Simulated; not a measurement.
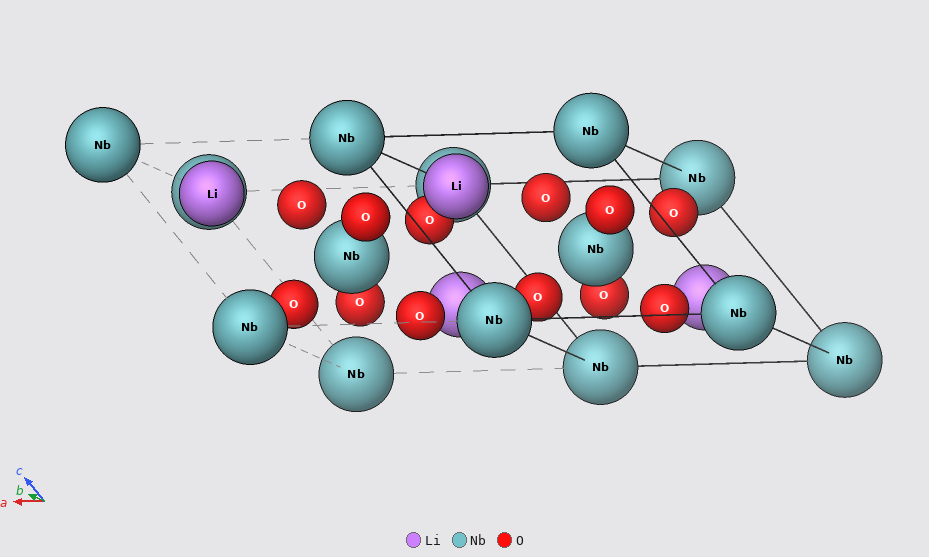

View from a general direction, drawn as a spheres-only model. The solid box is one simulation cell, and 2×1×1 cells are shown.

The input file of the run:
```yaml
crystal:
  lattice:
    - [2.5948427099, 1.3295931592, 4.6721811297]
    - [-2.5948427099, 1.3295931592, 4.6721811297]
    - [0.0, -2.6591863183, 4.6721811297]
  atoms:
    - { symbol: Li, position: [0.2816289705, 0.2816289705, 0.2816289705] }
    - { symbol: Li, position: [0.7816289705, 0.7816289705, 0.7816289705] }
    - { symbol: Nb, position: [0.0004207091, 0.0004207091, 0.0004207091] }
    - { symbol: Nb, position: [0.5004207091, 0.5004207091, 0.5004207091] }
    - { symbol: O, position: [0.1105883052, 0.357966267, 0.7210657481] }
    - { symbol: O, position: [0.7210657481, 0.1105883052, 0.357966267] }
    - { symbol: O, position: [0.357966267, 0.7210657481, 0.1105883052] }
    - { symbol: O, position: [0.2210657481, 0.857966267, 0.6105883052] }
    - { symbol: O, position: [0.857966267, 0.6105883052, 0.2210657481] }
    - { symbol: O, position: [0.6105883052, 0.2210657481, 0.857966267] }
basis:
  ecutwfc: 420
kpoints:
  mp_grid: { grid: [6, 6, 6] }
hamiltonian:
  xc: pbe
scf:
  occupations: { method: gaussian, width: 0.05 }
output:
  forces: true
  stress: true
  eigenvalues: true
```
Run as:
```sh
dft run input.yaml --threads 2 --pin off --max-ram 5120MiB --backend cpu --events-out ev --progress --plain --runs-dir out
```

Computational set-up: DFT PBE, scalar-relativistic, plane waves, PAW, an energy cutoff of 420 eV, a 6×6×6 grid in reciprocal space, Gaussian smearing of 0.05 eV, no spin polarisation.

Is it conducting or gapped at this level?

An insulator at this level, with a gap of 3.82 eV on the k-mesh (the true edges may lie between mesh points, so the gap can be somewhat smaller).

What pressure does the calculation give for this cell?

The computed pressure is 33.5 GPa (compressed: it would expand). The stress isn't hydrostatic: its largest component is 56.6 GPa in size.

The structure was taken from a measured structure from the Crystallography Open Database. The cell was then strained or its atoms displaced on purpose. It went into a calculation with the program.

At this level of theory the run's own cell isn't at rest (compressed, at 33 GPa and forces up to 3.5 eV/Å), so its distances can differ from those at equilibrium, the more so the softer the solid.

The PBE single point behind this (10 atoms in its input) needed 26 s of wall time on 2 threads of Intel Xeon at 2.5 GHz (Skylake/Cascade Lake), with a peak memory of 0.51 GiB. The host was shared, and the program was a development build.
